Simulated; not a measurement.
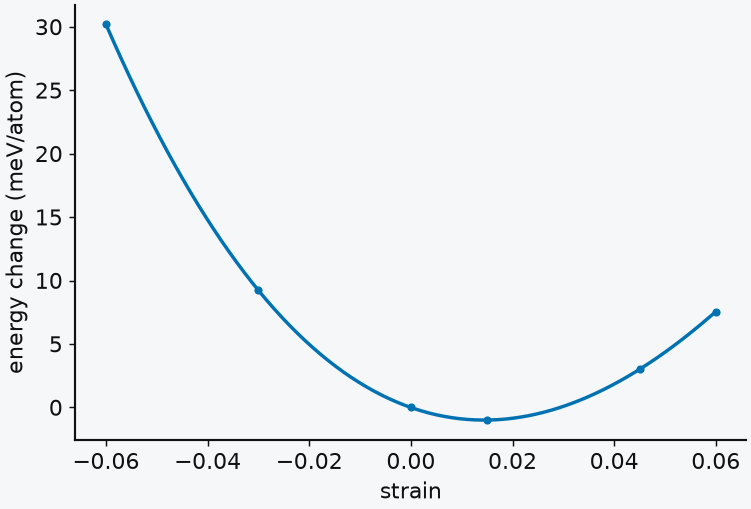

Plotted: energy change against strain for CsGeI₃, space group R3m (No. 160).

The given structure:
```xyz
5
Lattice="4.1791 2.4128 3.5366 -4.1791 2.4128 3.5366 0.0000 -4.8256 3.5366" Properties=species:S:1:pos:R:3 pbc="T T T"
Cs    0.0000    0.0000    0.1061
Ge    0.0000    0.0000    5.7232
I    -2.0553    1.1866    7.1178
I     0.0000   -2.3733    7.1178
I     2.0553    1.1866    7.1178
```

Computed with an electronic-structure code: homogeneous strain of a crystal along one Voigt pattern with engineering shear, fractional coordinates fixed, by plane-wave density functional theory with PAW datasets, free energies less that of the undisturbed cell, pressure positive in compression; scalar-relativistic. Level: r2SCAN, no spin polarisation.

```json
{"setting": "wave cutoff", "value": "500 eV"}
{"setting": "k mesh", "value": "6×6×6"}
{"setting": "occupations", "value": "Gaussian"}
{"setting": "smearing width", "value": "0.05 eV"}
{"setting": "k shift", "value": "(0, 0, 0) (mesh steps)"}
{"setting": "start", "value": "as given"}
{"setting": "strain pattern", "value": "(0, 1, 0, 0, 0, 0) (xx yy zz yz xz xy with engineering shear)"}
```

From this curve and the settings, what does the calculation give for the tensile stress summed over the strain pattern, pressure and gap on the k mesh at the same points?

The tensile stress summed over the strain pattern rises from −3.464 GPa at strain −0.060 to 1.324 GPa at 0.060, and changes sign near 0.014. The pressure falls from 2.160 GPa at strain −0.060 to −0.576 GPa at 0.060, and changes sign near 0.025. The gap on the k mesh stays open and runs from 0.677 eV at strain −0.060 to 1.070 eV at 0.060.

```tsv
strain	tensile stress summed over the strain pattern (GPa)	pressure (GPa)	gap on the k mesh (eV)
-0.060	-3.464	2.160	0.677
-0.030	-1.829	1.240	0.825
0.000	-0.526	0.501	0.933
0.015	0.021	0.187	0.974
0.045	0.940	-0.348	1.041
0.060	1.324	-0.576	1.070
```

Caveats: reference crystal is not relaxed.

Time and hardware: 6 of the runs behind this (r2SCAN single point; inputs of 5 atoms) took 91 s to 3.1 min of wall time each (median 2.3 min), on one thread of Arm Neoverse V1. Launch command: `dft run input.yaml --threads 1 --pin off --max-ram 2560MiB --backend cpu --events-out ev --progress --plain --runs-dir out`. The hosts were shared with other jobs. The program was a development build.
